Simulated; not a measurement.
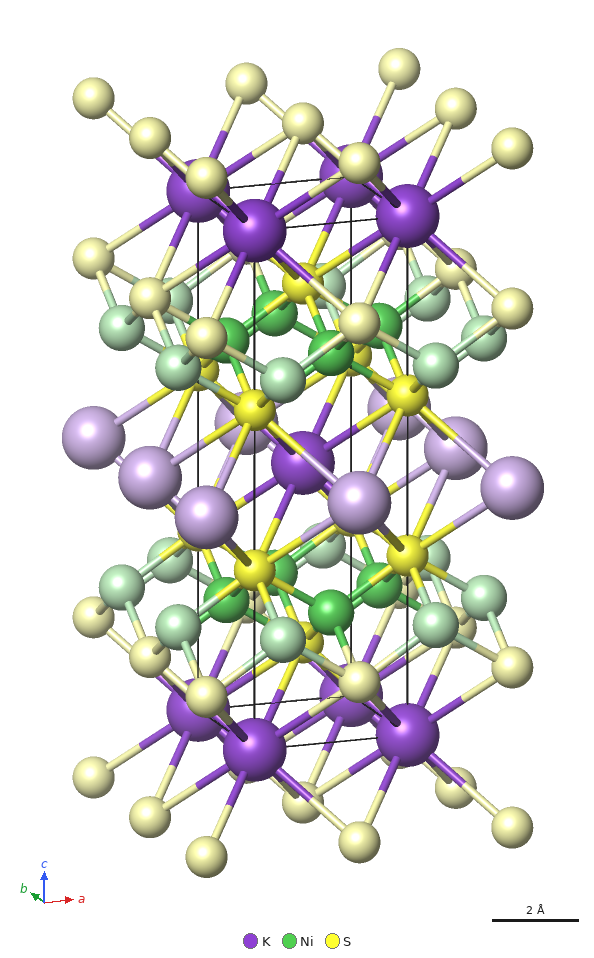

The image is a ball-and-stick drawing of a crystal, viewed slightly off an axis. The conventional unit cell is drawn as a box. Periodic images bonded to atoms of the box are shown as well, in fainter colours.

KNi₂S₂, ThCr₂Si₂ type, space group I4/mmm (No. 139), a = 3.825 Å, b = 3.825 Å, c = 12.616 Å, α = 90.00°, β = 90.00°, γ = 90.00°. The cell started as a structure as deposited in the Crystallography Open Database. Earlier steps of the study, as a rule a relaxation of our own, may have changed the cell and positions, so they can lie some per cent off the listed ones. It was run through an electronic-structure code as a DFT input.

This one geometry was computed with an electronic-structure code (DFT, plane waves, PAW) at four levels of theory: PBEsol, r2SCAN, PBE with spin-orbit coupling and LDA.

Q: Which level gives the highest pressure at this volume, and what does that say about its equilibrium volume?

A: Highest: r2SCAN (-0.4 GPa) and PBE with spin-orbit coupling (0.0 GPa), which points to the largest equilibrium volume. Lowest, with the smallest volume: LDA (-7.4 GPa). Levels within 0.5 GPa of each other can't be told apart.

Q: How does the band gap change with the level of theory?

A: All levels give a metal.

Q: Collect the results in a table.

A:
| level | cutoff (eV) | k-mesh of the run's cell | gap (eV) | pressure (GPa) | absolute moment (μB/atom) |
| --- | --- | --- | --- | --- | --- |
| PBEsol | 420 | 10×10×10 | metal | -4.2 | 0.17 |
| r2SCAN | 500 | 10×10×10 | metal | -0.4 | 0.50 |
| PBE with spin-orbit coupling | 420 | 10×10×10 | metal | 0.0 | 0.22 |
| LDA | 420 | 10×10×10 | metal | -7.4 | 0.07 |

Gaps are taken on the k-mesh, the band path or extra points of each run.

Wall time of the runs with 5 atoms in the input: PBEsol single point, 12 s; LDA single point, 15 s; r2SCAN single point, 60 s; PBE single point with spin-orbit coupling, 1.8 min. They ran on 4 threads of Arm Neoverse V2. Launch command: `dft run input.yaml --threads 4 --pin off --max-ram 7168MiB --backend cpu --events-out ev --progress --plain --runs-dir out`. This isn't a like-for-like benchmark. The hosts were shared, so the times are rough. The program was a development build.
